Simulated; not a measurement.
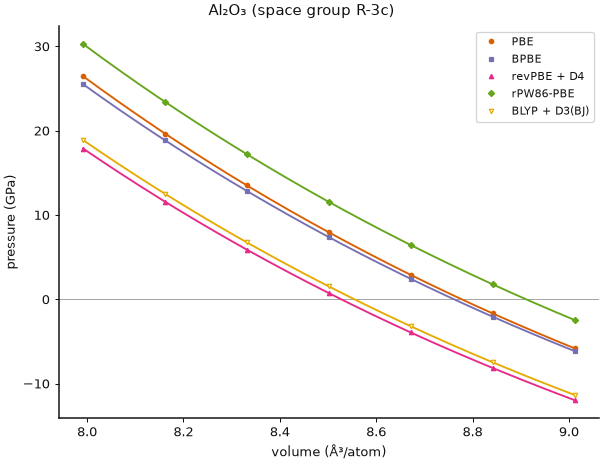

The plot gives the computed pressure against volume, with one curve for each functional, for Al₂O₃ (space group R-3c).

Calculation: plane-wave DFT, no spin polarisation; energies at scaled volumes of the given cell, shape and fractions fixed, counted from the fit's minimum, third-order Birch-Murnaghan fit. All runs: no spin polarisation.

k mesh 7×7×7; occupations Fermi–Dirac; smearing width 0.05 eV.

Settings that differ: PBE: density cutoff 10200 eV, wave cutoff 1020 eV, potentials SSSP-precision-PAW; BPBE: density cutoff 1680 eV, wave cutoff 420 eV, potentials built-in PAW; revPBE + D4: density cutoff 1680 eV, wave cutoff 420 eV, potentials built-in PAW; rPW86-PBE: density cutoff 1680 eV, wave cutoff 420 eV, potentials built-in PAW; BLYP + D3(BJ): density cutoff 1680 eV, wave cutoff 420 eV, potentials built-in PAW.

For PBE: what does the pressure do across the range?

It falls from 26.46 GPa at volume 7.9917 Å³/atom to −5.81 GPa at 9.0119 Å³/atom, and changes sign near 8.78 Å³/atom.

For BPBE: what does the pressure do across the range?

It falls from 25.52 GPa at volume 7.9917 Å³/atom to −6.14 GPa at 9.0119 Å³/atom, and changes sign near 8.76 Å³/atom.

Keep in mind: the functional was run on potentials made for another functional (BPBE, revPBE + D4, rPW86-PBE, BLYP + D3(BJ)); the atomic fractions, and in a volume scan the shape, are frozen while scaling, which makes layered, chain and framework solids too stiff.

The computed values:

PBE:
```
volume (Å³/atom)  pressure (GPa)
          7.9917           26.46
          8.1617           19.67
          8.3318           13.51
          8.5018            7.95
          8.6718            2.90
          8.8419           -1.67
          9.0119           -5.81
```

BPBE:
```
volume (Å³/atom)  pressure (GPa)
          7.9917           25.52
          8.1617           18.87
          8.3318           12.85
          8.5018            7.38
          8.6718            2.43
          8.8419           -2.06
          9.0119           -6.14
```

revPBE + D4:
```
volume (Å³/atom)  pressure (GPa)
          7.9917           17.89
          8.1617           11.59
          8.3318            5.89
          8.5018            0.74
          8.6718           -3.93
          8.8419           -8.14
          9.0119          -11.96
```

rPW86-PBE:
```
volume (Å³/atom)  pressure (GPa)
          7.9917           30.29
          8.1617           23.43
          8.3318           17.21
          8.5018           11.56
          8.6718            6.44
          8.8419            1.78
          9.0119           -2.45
```

BLYP + D3(BJ):
```
volume (Å³/atom)  pressure (GPa)
          7.9917           18.89
          8.1617           12.52
          8.3318            6.75
          8.5018            1.53
          8.6718           -3.19
          8.8419           -7.47
          9.0119          -11.34
```

Time and hardware: 40 timed runs behind this (inputs of 10 atoms) needed 1.8 to 56 s of wall time each (median 3.1 s), on 2 threads of Intel Xeon 6975P-C (Granite Rapids) or Intel Xeon Platinum 8375C (Ice Lake). Among them: BPBE single point (7 runs), 1.9 to 2.3 s each; rPW86-PBE single point (7 runs), 2.8 to 3.4 s each; PBE single point (7 runs), 7.2 to 9.5 s each; BLYP+D3(BJ) equation of state, 14 s; rPW86-PBE equation of state, 21 s; PBE equation of state, 56 s. The times give a sense of scale, and aren't a controlled comparison. The hosts were shared with other jobs. The program was a development build.
